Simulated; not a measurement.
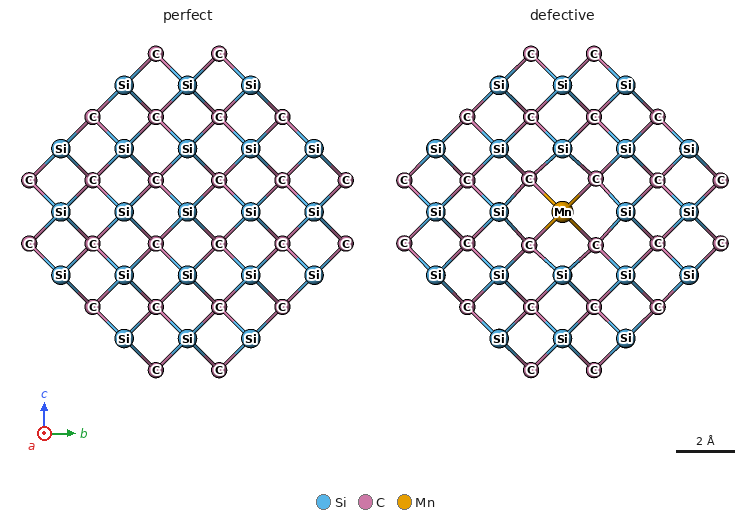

Left: perfect SiC. Right: the same region with one point defect, after relaxing the atoms in a supercell of 32 sites. The picture is a ball-and-stick view of the atoms within 6.0 Å of one point, in a slice 5.0 Å thick across the line of sight, seen along the a axis.

These are results of DFT PBE, scalar-relativistic, plane waves, PAW, not measurements. Settings: plane-wave cutoff 420 eV; k-point mesh 4 × 4 × 4; occupations gaussian; smearing width 0.01 eV; mesh shifted by (0.5, 0.5, 0.5); collinear spin. The cell is small and the k-mesh coarse, so the numbers are rough. A uniform background neutralises the charged cell. The axes drawn are those of the host's conventional cell.

Question: Which defect is it?

Answer: A silicon atom is replaced by manganese.

The charge state of the cell is −1.

Question: What does the relaxation do around it?

Answer: In the host the Si atom has 4 C at 1.90 Å; the Mn atom ends with 4 C at 2.00 Å. Of the host's atoms, a carbon atom moves furthest from its site, by 0.10 Å.

Wall times with 32 atoms in the input, where recorded: PBE single point, 7.3 s; PBE relaxation, 91 s. They ran on 4 threads of Arm Neoverse V1. This isn't a like-for-like benchmark. The machines were shared with other jobs. The program was a development build.
